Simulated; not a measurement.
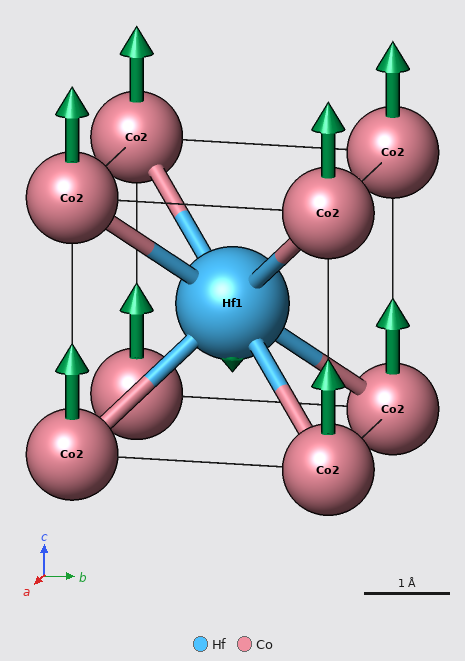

The lowest optical mode of solid HfCo, space group Pm-3m (No. 221), at the zone centre. The green arrows are the displacements of the atoms (eigenvector over the root of the mass), of arbitrary overall length and sign. A ball-and-stick model of the cell of the calculation, seen slightly off an axis.

Theory: DFT PBEsol, scalar-relativistic, plane waves, PAW.

The input:
```yaml
crystal:
  lattice:
    - [3.1114030395, 0.0, 0.0]
    - [0.0, 3.1114030395, 0.0]
    - [0.0, 0.0, 3.1114030395]
  atoms:
    - { symbol: Hf, position: [0.5, 0.5, 0.5] }
    - { symbol: Co, position: [0.0, 0.0, 0.0] }
basis:
  ecutwfc: 420
kpoints:
  mp_grid: { grid: [14, 14, 14] }
hamiltonian:
  xc: pbesol
scf:
  occupations: { method: fermi_dirac, width: 0.15 }
output:
  eigenvalues: true
phonons:
  method: dfpt
  eigenvectors: true
```

Launched with:
```bash
dft run input.yaml --threads 1 --pin off --max-ram 3072MiB --backend cpu --events-out ev --progress --plain --runs-dir out
```

The frequencies depend somewhat on the k-mesh and the smearing.

Is the structure stable against all modes at this point?

Answer. Yes: this softest mode has a real frequency, and so have all others here. That speaks for this wave vector alone: the rest of the zone isn't judged here. This is the T₁u mode (triply degenerate; one member of the set is drawn) at 171 cm⁻¹, the only optical level, infrared-active by symmetry. The Co sublattice moves against the Hf sublattice, along c; the kinetic energy is shared as Co 75 %, Hf 25 %. In this calculation the crystal has no gap, so free carriers would screen its infrared response.

Limits of the set-up: an element that often carries a moment was run without spin polarisation.

A run of the PBEsol phonon calculation behind this took 61 s (wall time) on one thread of Arm Neoverse V2, with a peak memory of 0.99 GiB. The host was shared, and the program was a development build.
